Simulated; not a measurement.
System: Ti.

The calculation's input:

```
crystal:
  lattice:
    - [0.0, 1.9691, 1.9691]
    - [1.9691, 0.0, 1.9691]
    - [1.9691, 1.9691, 0.0]
  atoms:
    - { symbol: Ti, position: [0.0, 0.0, 0.0] }
basis:
  ecutwfc: 500
kpoints:
  mp_grid: { grid: [20, 20, 20] }
hamiltonian:
  xc: r2scan
scf:
  occupations: { method: gaussian, width: 0.15 }
output:
  forces: true
  stress: true
  eigenvalues: true
  write_density: true
  write_potential: true
  elf: true
  volumetric_format: npy
```

Launched as:

```sh
dft run input.yaml --threads 1 --pin off --max-ram 2560MiB --backend cpu --events-out ev --progress --plain --runs-dir out
```

Below, planes, directions and counts refer to the conventional cell (a = 3.94 Å, b = 3.94 Å, c = 3.94 Å, α = 90.00°, β = 90.00°, γ = 90.00°).

Space group Fm-3m; changed on purpose from its base cell (strain -0.030 along x and y, -0.030 along z, atoms carried along); computed pressure about 18 GPa in this cell; computed without spin polarisation.

These are results of DFT r2SCAN, scalar-relativistic, plane waves, PAW, not measurements.

What can the converged valence pseudo-density and electron localisation function tell about the bonding?

Ti–Ti (2.78 Å): ρ is about 0.22 e/Å³ halfway; the ELF is about 0.20 at the midpoint (no shared electron pair shows on this line).
The ELF has a maximum of about 0.80 in the space between the atoms, 2.0 Å from six Ti atoms, on no atom or two-centre bond.

Metal or insulator at this level of theory?

It has no gap at the Fermi level in this calculation.

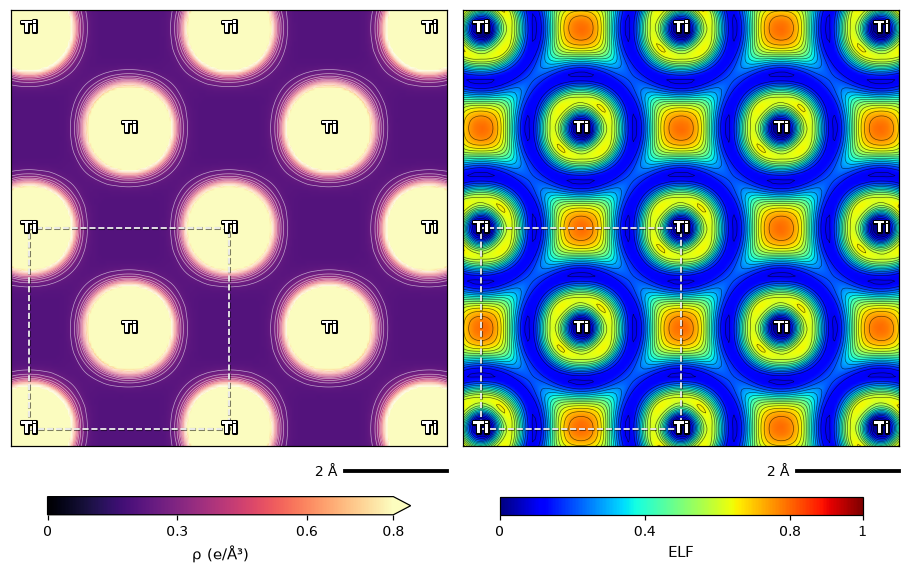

Computed valence pseudo-density and electron localisation function on the (100) plane of the conventional cell, in this order. 

Timing: the r2SCAN single point behind this took 7 s of wall time on one thread of Arm Neoverse V2, with a peak memory of 0.39 GiB. The host was shared with other jobs. The program was a development build.
